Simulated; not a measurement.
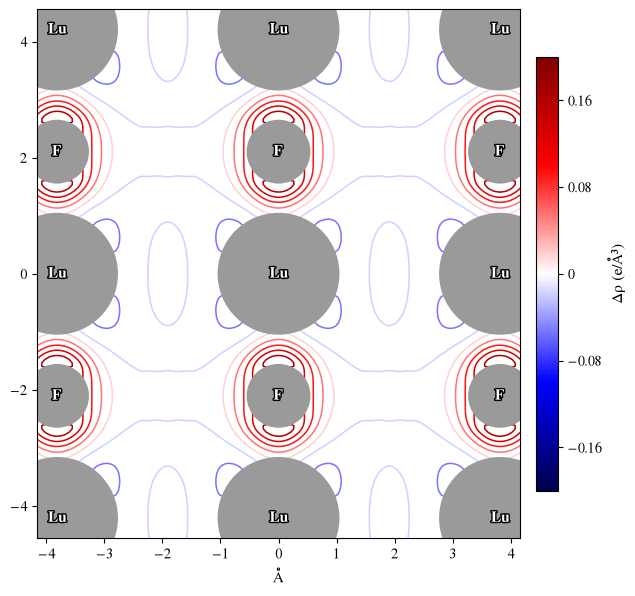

Figure. LuF3. Bonding charge density, ρ(crystal) − Σ ρ(neutral atoms): a map on the (100) plane of the conventional cell, with grey discs over the atomic cores. Cores are masked to 1.0 Å (Lu) and 0.6 Å (F).

Space group P-3m1; the calculation finds a residual pressure of about 5 GPa at this fixed cell. The cell comes from a database of computed structures, not from a measurement.

Method: DFT PBEsol, scalar-relativistic, plane waves, PAW.

Core electrons are frozen (PAW), so the fields are smoothed inside the atomic spheres.

**Where does charge go when the atoms form this crystal?**

F–Lu (2.10 Å): Δρ is +0.03 e/Å³ at the midpoint (close to a masked core, so read it with care).
Over the whole cell, outside the masked cores, the largest gain lies at the edge of the masked core of F, and the largest loss, 0.07 e/Å³, lies 1.1 Å from a lutetium nucleus and 1.7 Å from a fluorine one.
The rearranged charge, half the integral of |Δρ|, is about 0.23 e an atom.
Bader charges: Lu +2.32 and F −0.77 e.

**Metal or insulator at this level?**

It is gapped, with a Kohn–Sham gap of 6.6 eV on the k-point mesh.

The run behind this (4 atoms in its input) took 25 s of wall time on one thread of Intel Xeon 6975P-C (Granite Rapids). Launch command: `dft run input.yaml --threads 1 --pin off --max-ram 2560MiB --backend cpu --events-out ev --progress --plain --runs-dir out`. The host was shared, and the program was a development build.
